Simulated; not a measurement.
# Single-point calculation, with input and output: MoSe2

MoSe2 (R3m, 3 atoms in the cell), computed with DFT PBE+D3(BJ), scalar-relativistic, plane waves, PAW, PAW set soft_1, no spin polarisation.

The structure derives from an entry of the Crystallography Open Database. Figures and captions count atoms from 1; the log counts them from 0 in places.

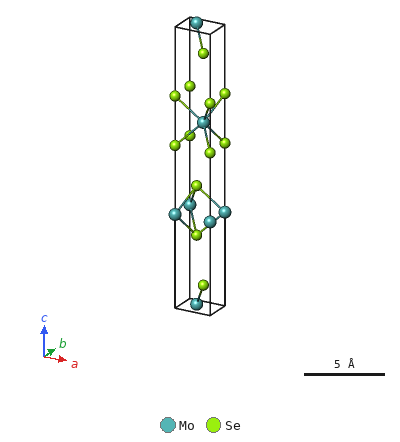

**Figure 1.** The input geometry (ball-and-stick view of the cell 3 times as large as that of the calculation, set on its symmetry axes, seen slightly off an axis). Near neighbours in the crystal (not all of them lie inside the picture): Mo has 6 Se at 2.45 Å; Se has 3 Mo at 2.45 Å.

## Summary

- outcome: converged
- space group (tolerance 0.01 Å): R3m (160)
- electrons treated: 46
- free energy: −15897.4241 eV
- Fermi energy: 14.772 eV
- gap on the k-point mesh: 0.63 eV
- pressure: 13.89 GPa
- largest force (length of the vector): 1.774 eV/Å
- hardware: 1 thread of Arm Neoverse N1, 98 GiB of memory available, shared host
- wall time: 34 s
- peak memory: 0.4 GiB

## Remarks

The cell is under a pressure of 13.9 GPa at this level, so it is not at its equilibrium volume.

## The input
```yaml
crystal:
  lattice:
    - [1.61385, 0.9317567319, 6.0263]
    - [-1.61385, 0.9317567319, 6.0263]
    - [0.0, -1.8635134639, 6.0263]
  atoms:
    - { symbol: Mo, position: [0.6668514885, 0.6668514885, 0.6668514885] }
    - { symbol: Se, position: [0.2454751584, 0.2454751584, 0.2454751584] }
    - { symbol: Se, position: [0.4214400198, 0.4214400198, 0.4214400198] }
basis:
  ecutwfc: 420
kpoints:
  mp_grid: { grid: [9, 9, 9] }
hamiltonian:
  xc: pbe
  pseudopotentials: { kind: paw, paw: { folder: soft_1 } }
  dispersion: d3bj
scf:
  occupations: { method: gaussian, width: 0.05 }
output:
  forces: true
  stress: true
  eigenvalues: true
  write_density: true
  write_potential: true
  elf: true
  volumetric_format: npy
```

Command:
```bash
dft run input.yaml --threads 1 --pin off --max-ram 2048MiB --backend cpu --events-out ev --progress --plain --runs-dir out
```

## The program's output
```
basis.fft_grid_basis auto: the FFT boxes are laid along the combinations [[1, -1, 0], [0, 1, 0], [0, -1, 1]] of the cell's own vectors, 3.228, 6.308 and 3.228 Å long. The dense box has 24×45×24 points. Along the cell's own vectors, as sized, it would have 45×45×45, 3.52 times as many. Of the 6 symmetry operations that the crystal satisfies within crystal.symmetry.tolerance (time reversal apart; of a slab, those that keep its plane) the dense box along the cell's own vectors carries 6, and the one as laid loses 4 of those. basis.fft_grid_basis: typed keeps the cell's own vectors: state it where this run's energies or levels are differenced outside the engine with another run's, or held beside a run that keeps those vectors. Those combinations have planes normal to reciprocal vector 3, as the cell's own vectors have. Each planar average written beside output.write_density, output.write_potential has a row for each plane of the box: 24. The volumetric files lie along those combinations, not along the cell's own vectors: a cube or XSF file states them, and fields.json those of NumPy files.
Engine: dft, aarch64-unknown-linux-gnu
Pseudopotentials: kind: paw
Pseudopotential: Mo, paw, valence charge 14, recommended cutoff 420 eV (normal), [file]
Pseudopotential: Se, paw, valence charge 16, recommended cutoff 420 eV (normal), [file]
Functional definition: PBE
  parameter kappa = 0.804
  parameter beta = 0.06672455060314922
  exchange = pbe_x(kappa = kappa, mu = beta*pi^2/3)
  correlation = pbe_c(beta = beta)
Crystal: 3 atoms, lattice volume = 54.371 Å³
Basis set: ecut = 420 eV, 1059 PW (Γ), FFT grids on a1−a2, a2, −a2+a3, exchange–correlation on 48×90×48 points (8 copies of the dense FFT grid, shifted against one another)
Bands: 28, of which v1, the nominal top of the filled ones, is band 23 counted from 1 (22 counted from 0)
Symmetry: 6 space group operations
Space group: R3m (ITA 160), of the structure as read, at distance tolerance 3.8e-5 Å
k-points: 85 of 729 (time reversal used)
Non-local potential: Mo, projectors of the file, l = 0: 3, l = 1: 2, l = 2: 2, l = 3: 1
Non-local potential: Se, projectors of the file, l = 0: 2, l = 1: 2, l = 2: 3, l = 3: 1
PAW form: soft (Blöchl's): semilocal exchange-correlation on the pseudo side does not see the compensation charge
PAW one-centre angular grid: Mo, 590 points (default); XC on 64 Gauss nodes
PAW one-centre angular grid: Se, 590 points (default); XC on 64 Gauss nodes
Initial density: superposition of atomic densities (chi_scale 0.1, normalization cell, long waves kept (reshape's long-wave potential 0.05 eV rms))
Initial wavefunctions: pseudopotential atomic-orbital guess
Functional: x = pbe(κ = 0.804, μ = 0.2195149727645171), c = pbe(β = 0.06672455060314922)
SCF iter   1: F=—  HF=-15898.090372 eV  |F-HF|=—  |Δ(HF+E_count)|=         —  Δρ=4.42e-2  dr2=2.70e0  ethr=3.10e-3  ⟨swp⟩=6.0  Hψ=9619  notcnv=0
preconditioner: auto → Resta (q_TF=auto, 2.653 Å⁻¹)  ε∞=6.3  [insulator: Δε(μ)=0.126 eV  Ē_g=9.258 eV  σ=0.050 eV  W_gap=0.89  n_scr=22 (ndim 8)  ℏωp=21.4 eV  f_vac=0.004  D(μ)=0.07/eV (n_scr^D=0)  ε∞_Penn≈6.3]
SCF iter   2: F=—  HF=-15897.630869 eV  |F-HF|=—  |Δ(HF+E_count)|=   4.60e-1  Δρ=2.60e-2  dr2=8.74e-1  ethr=3.10e-3  ⟨swp⟩=2.0  Hψ=3400  notcnv=0  defer=83
SCF iter   3: F=—  HF=-15897.423064 eV  |F-HF|=—  |Δ(HF+E_count)|=   2.08e-1  Δρ=4.35e-3  dr2=1.08e-2  ethr=1.90e-3  ⟨swp⟩=2.2  Hψ=3256  notcnv=0  defer=83
SCF iter   4: F=—  HF=-15897.423953 eV  |F-HF|=—  |Δ(HF+E_count)|=   8.89e-4  Δρ=1.18e-3  dr2=1.30e-3  ethr=2.35e-5  ⟨swp⟩=2.2  Hψ=4230  notcnv=0  defer=85
SCF iter   5: F=—  HF=-15897.424115 eV  |F-HF|=—  |Δ(HF+E_count)|=   1.62e-4  Δρ=4.73e-4  dr2=1.34e-4  ethr=2.83e-6  ⟨swp⟩=2.0  Hψ=4165  notcnv=0  defer=85
SCF iter   6: F=—  HF=-15897.424107 eV  |F-HF|=—  |Δ(HF+E_count)|=   7.28e-6  Δρ=1.75e-4  dr2=2.15e-5  ethr=2.92e-7  ⟨swp⟩=2.0  Hψ=4165  notcnv=0  defer=85
SCF iter   7: F=—  HF=-15897.424127 eV  |F-HF|=—  |Δ(HF+E_count)|=   1.99e-5  Δρ=6.52e-5  dr2=2.02e-6  ethr=4.66e-8  ⟨swp⟩=2.0  Hψ=4179  notcnv=0  defer=85
SCF iter   8: F=—  HF=-15897.424131 eV  |F-HF|=—  |Δ(HF+E_count)|=   4.02e-6  Δρ=1.49e-5  dr2=1.13e-7  ethr=4.38e-9  ⟨swp⟩=2.0  Hψ=3060  notcnv=0  defer=85
SCF iter   9: F=-15897.424132 eV  HF=-15897.424132 eV  |F-HF|=4.01e-9  |Δ(HF+E_count)|=   1.90e-7  Δρ=5.24e-6  dr2=9.75e-9  ethr=2.17e-10  ⟨swp⟩=15.0  Hψ=17145  notcnv=0
SCF 1 converged in 9 iterations: F = -15897.424132 eV  dr2 = 9.75e-9
  greatest PAW one-centre occupation: 1.000 electrons in one spin orbital (limit 2), on the Se atom at site 1 (counted from 0), in its partial waves of l = 2
SCF converged after 9 iterations
Free energy (F): -15897.424132 eV
Harris-Foulkes:  -15897.424132 eV  (|F-HF|=4.01e-9)
Internal energy: -15897.424132 eV  (E = F + TS)
E sigma→0 (E₀):  -15897.424132 eV
Fermi energy:    14.772448 eV
--- Per-component energies (eV) ---
  E_band       = -746.959093
  E_kinetic    = 653.011420
  E_local      = -5894.295385  (includes V_loc(G=0)·N_el)
  E_nonlocal   = -560.035675
  E_hartree    = 2997.748956
  E_xc         = -350.564235
  E_vxc        = -406.079040  (∫ρ·V_xc dr)
  E_paw        = -7471.724667  (= ΣΔE_a)
  E_vpaw       = -535.058768  (= ΣTr[D̂ρ^β])
  E_aug_tail   = -0.000707  (compensation charges beyond the density's cutoff)
  E_ewald      = -5269.994580
  E_disp       = -1.569258  (pairwise vdW)
  E_smearing   = -0.000000  (= −TS)
  E_closure    = -0.000000  (closes the sum)
  Σ components = -15897.424132   (vs F -15897.424132, Δ=0.00e0)
--- Forces (eV/Å), atoms counted from 1 ---
  atom   1  Mo    -0.00000000    -0.00000000     0.00275196
  atom   2  Se     0.00000000     0.00000000    -1.77448510
  atom   3  Se    -0.00000000    -0.00000000     1.77173697
  max |Σ_I F_I| component: 3.83e-6 eV/Å
--- Stress (GPa, compression-positive) ---
       11.347344       0.000000      -0.000000
        0.000000      11.347344      -0.000000
       -0.000000      -0.000000      18.990292
  P = ⅓ Tr σ = 13.8950 GPa (138.950 kbar)
--- Band table (eV; the first three rows and the last of 85) ---
  k-point 0: bands = ["-47.0762", "-33.8361", "-33.8361", "-33.8284", "-33.8284", "-33.7991", "-33.7991", "-33.7877", "-33.7877", "-33.7837", "-33.7703", "-21.3105", "-21.0688", "-21.0688", "-1.4242", "0.4892", "6.8742", "11.0953", "11.0953", "12.2070", "12.2070", "12.8788", "13.8770", "16.6003", "16.6003", "17.2911", "17.2911", "19.7266"]
  k-point 1: bands = ["-47.0725", "-33.8360", "-33.8354", "-33.8284", "-33.8278", "-33.7993", "-33.7992", "-33.7880", "-33.7878", "-33.7833", "-33.7699", "-21.3008", "-21.1105", "-21.0780", "-1.2287", "0.5549", "7.1049", "10.6710", "11.2931", "11.6292", "11.9046", "12.8870", "13.8747", "16.4042", "16.5107", "16.8306", "17.0623", "20.6607"]
  k-point 2: bands = ["-47.0630", "-33.8359", "-33.8337", "-33.8283", "-33.8261", "-33.7997", "-33.7994", "-33.7885", "-33.7881", "-33.7825", "-33.7691", "-21.2764", "-21.2147", "-21.1013", "-0.6874", "0.7369", "7.6396", "9.7740", "10.5454", "11.2843", "11.8301", "12.7330", "13.1483", "15.5289", "16.4486", "16.9752", "17.3543", "21.6112"]
  k-point 84: bands = ["-47.0725", "-33.8360", "-33.8354", "-33.8284", "-33.8278", "-33.7993", "-33.7993", "-33.7879", "-33.7877", "-33.7832", "-33.7701", "-21.3010", "-21.1105", "-21.0780", "-0.7522", "-0.1756", "8.6834", "10.0996", "10.6232", "11.2508", "11.9727", "12.3316", "14.0214", "16.3897", "16.6643", "16.7599", "17.1765", "20.7709"]
```

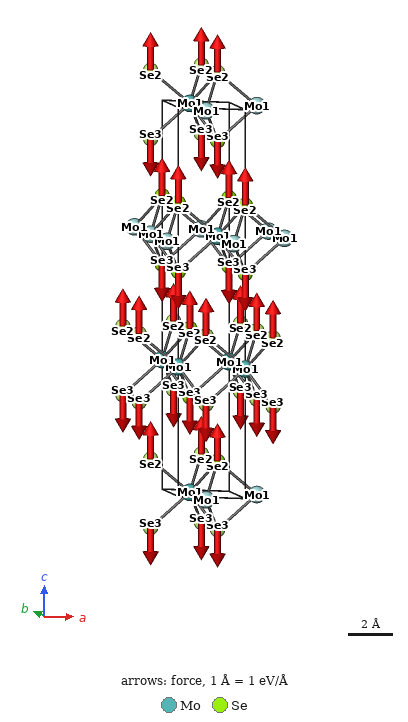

**Figure 2.** Forces on the atoms as red arrows (ball-and-stick view of the cell 3 times as large as that of the calculation, set on its symmetry axes, seen slightly off an axis; neighbours outside the cell are drawn fainter; atoms are numbered from 1 in the order of the input); the smallest are left out. The largest act on Se2, Se3 (1.77 eV/Å). The geometry is not a stationary point of this energy.

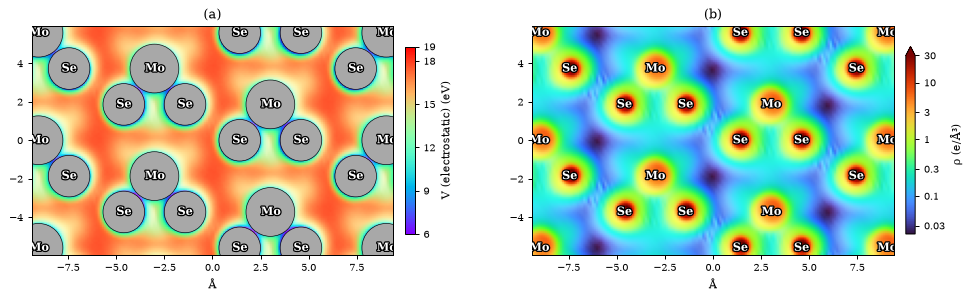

**Figure 3.** (a) electrostatic potential (local pseudopotential plus Hartree) felt by an electron; (b) valence charge density (pseudo) on the (110) plane of the conventional cell. Grey discs, where drawn, cover atomic cores. Atoms in the plane: Mo and Se. Mo–Se (2.45 Å): ρ at the midpoint is about 0.61 e/Å³. Away from the nuclei the density in this plane falls to 0.02 e/Å³ at its lowest. Outside the cores the potential energy rises away from the atoms and is highest about 2.3 Å from the nearest atoms; outside the discs it spans about 12 eV, and its zero is arbitrary. Core electrons are frozen (PAW), so the fields are smoothed inside the atomic spheres.

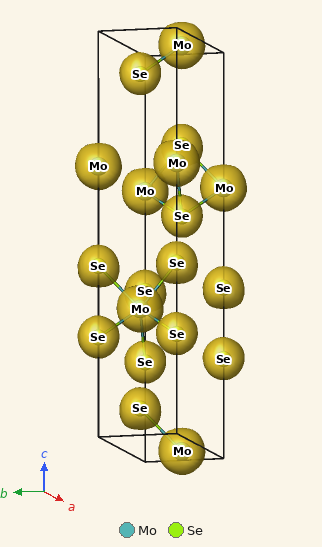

**Figure 4.** Isosurface of the valence electron density at 0.8 e/Å³ (yellow), seen at an oblique angle. Sticks mark near contacts. The outline is the cell set on symmetry axes. At this value the density breaks into separate islands; it holds about 75 % of the electrons treated as valence (semicore included). It is pinched off along the Mo–Se (2.45 Å) contacts. On the grid the lowest density along these lines, outside the cores, is 0.61 e/Å³ (Mo–Se, 2.45 Å).
